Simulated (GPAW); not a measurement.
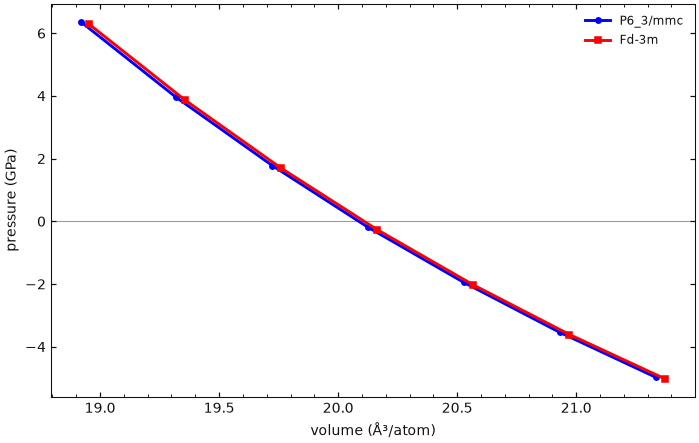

Plotted: pressure against volume, with one curve for each structure, for Si.

How it was computed, with GPAW 26.7.0: PAW DFT in plane waves, on a grid or in atomic orbitals, no spin polarisation; energies at scaled volumes of the given cell, shape and fractions fixed, counted from the fit's minimum, third-order Birch-Murnaghan fit. Level: PBEsol.

- occupations: Fermi–Dirac
- smearing width: 0.05 eV
- potentials: PAW data sets made by gpaw setup for the functional
- wave cutoff: 600 eV

Settings that differ: P6_3/mmc: k mesh 8×8×4; Fd-3m: k mesh 8×8×8.

Q: For P6_3/mmc: read off the course of the pressure.

A: It falls from 6.37 GPa at volume 18.92 Å³/atom to −4.97 GPa at 21.33 Å³/atom, and changes sign near 20.09 Å³/atom.

Q: For Fd-3m: how does the pressure vary with volume?

A: It falls from 6.28 GPa at volume 18.95 Å³/atom to −5.03 GPa at 21.37 Å³/atom, and changes sign near 20.11 Å³/atom.

Keep in mind: the atomic fractions, and in a volume scan the shape, are frozen while scaling, which makes layered, chain and framework solids too stiff.

Timing: of two timed runs behind this (PBEsol equation of state; inputs of 2 to 4 atoms), the shorter took 55 s of wall time and the longer 7.4 min, on one thread of Arm Neoverse V2 or Intel Xeon at 2.5 GHz (Skylake/Cascade Lake). The hosts were shared with other jobs, which can slow a run.
